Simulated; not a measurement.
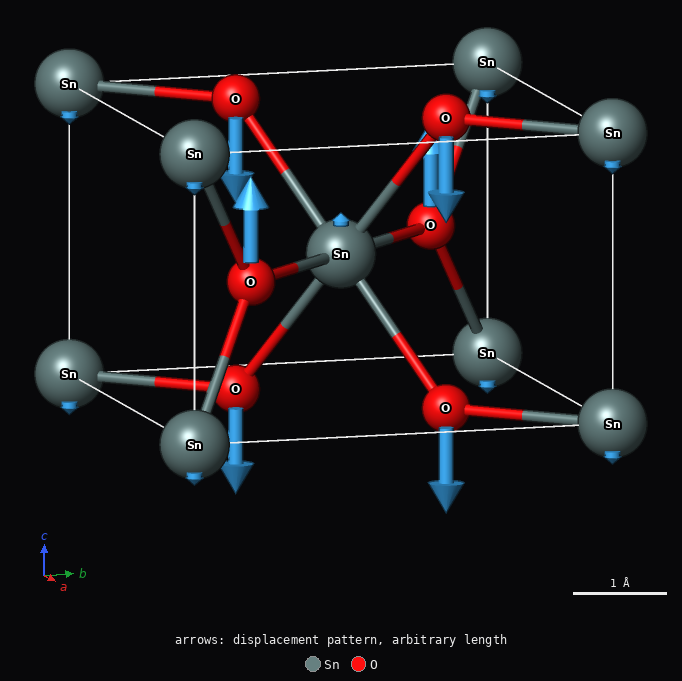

Normal modes of a crystal of SnO$_{2}$, space group Pnnm (No. 58), at the zone centre. The optical levels lie at 103, 146, 223, 224, 281 (×2), 348, 461, 467 (×2), 559, 597 (×2), 627, 755 cm⁻¹. One mode is drawn. Displacements are drawn as blue arrows; their common scale and sign are arbitrary. The picture is a ball-and-stick view of the cell of the calculation, seen slightly off an axis.

These are results of DFT LDA, scalar-relativistic, plane waves, PAW, not measurements. (plane-wave cutoff 420 eV; k-point mesh 6 × 6 × 8; occupations gaussian; smearing width 0.05 eV; no spin polarisation)

Frequencies are those without the non-analytic (LO–TO) term.

> Which of these frequencies is the drawn mode's?

The level at 559 cm⁻¹. This is the A_u mode, optical level 9 of 12, counted from below, silent by symmetry (neither infrared- nor Raman-active). All motion is along c; atoms of one kind move against one another, with no net shift of any sublattice; it stretches short O–Sn bonds (2.05 Å); the kinetic energy is shared as O 92 %, Sn 8 %.

Run time: a run of the LDA phonon calculation behind this took 2.6 min of wall time on 2 threads of Intel Xeon at 2.5 GHz (Skylake/Cascade Lake), with a peak memory of 0.59 GiB. The host was shared with other jobs. The program was a development build.
